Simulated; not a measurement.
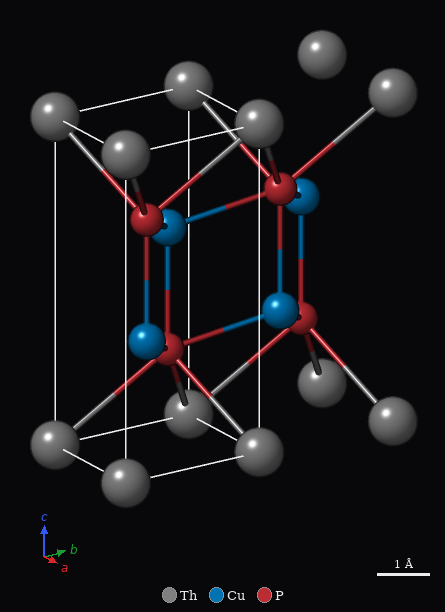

Reference structure: crystalline ThCu2P2 (built on the ThCu2P2-type type). A ball-and-stick model of the cell of the calculation, repeated 1 × 2 × 1 with one cell outlined, seen slightly off an axis.

Computed with an electronic-structure code, DFT PBE, scalar-relativistic, plane waves, PAW. (plane-wave cutoff 420 eV; k-point mesh 8 × 8 × 6; occupations gaussian; smearing width 0.05 eV; no spin polarisation)

Now this is done to it. The cell is strained by +1.0 % along [1 2 −1], −1.0 % along [1 2 1], none along the third axis (volume 0.0 %), the atoms keeping their fractional coordinates. No relaxation follows.

Question: Predict the response.

Answer: Energy change: +1.5 meV per atom. Pressure: 0.0 GPa before, 0.1 GPa after. The principal stresses (compression positive) are 1.7 GPa along [1 2 1], −0.5 GPa along a, −1.0 GPa roughly along [1 2 −1]. The largest forces, 0.1 eV/Å, act on 2 P atoms of the calculation's cell. Some distances before and after: P–Th 2.901 → 2.873 to 2.915 Å, Cu–P 2.402 → 2.389 to 2.407 Å. The space group (tolerance 0.01 Å) goes from P-3m1 (No. 164) to C2/m (No. 12).

Wall-clock times with 5 atoms in the input: PBE single point, 4.9 s; PBE fixed-volume relaxation, 7.4 s. They ran on 4 threads of Arm Neoverse V2. Each time covers all that its run computed. The hosts were shared, and the program was a development build.
